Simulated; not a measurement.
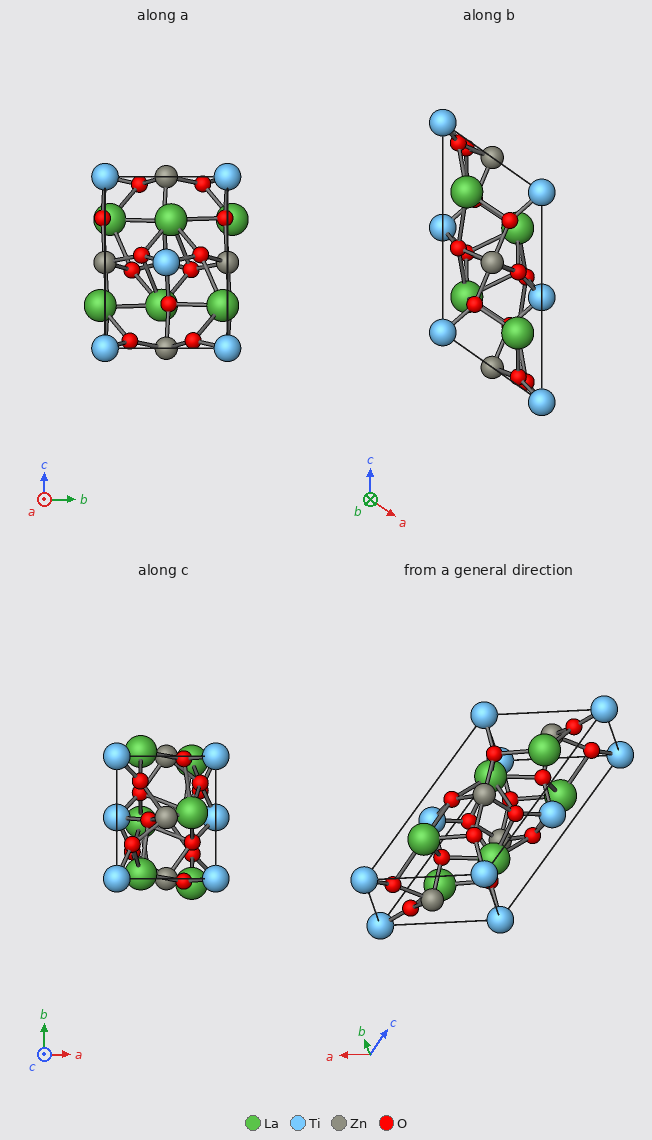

Structure drawing (ball-and-stick), viewed along the a axis, along the b axis, along the c axis and from a general direction. Lines trace the edges of the conventional unit cell.

Unit-cell dimensions: a = 5.568 Å, b = 5.630 Å, c = 9.650 Å, α = 90.00°, β = 125.18°, γ = 90.00°.

### Which compound is drawn?

La2TiZnO6. The cell holds 4 La, 2 Ti, 2 Zn, 12 O, counting shared atoms by their share.

### Determine the space group.

P2_1/c (No. 14).

Starting structure: a structure listed in the Materials Project. The picture shows the end point of a geometry optimisation with DFT, r2SCAN, plane waves, PAW.

The r2SCAN relaxation behind this (20 atoms in its input) needed 89 s (wall time) on one NVIDIA H100 GPU, with 2 threads of AMD EPYC 7R13 (Zen 3). The host was shared with other jobs. The program was a development build.
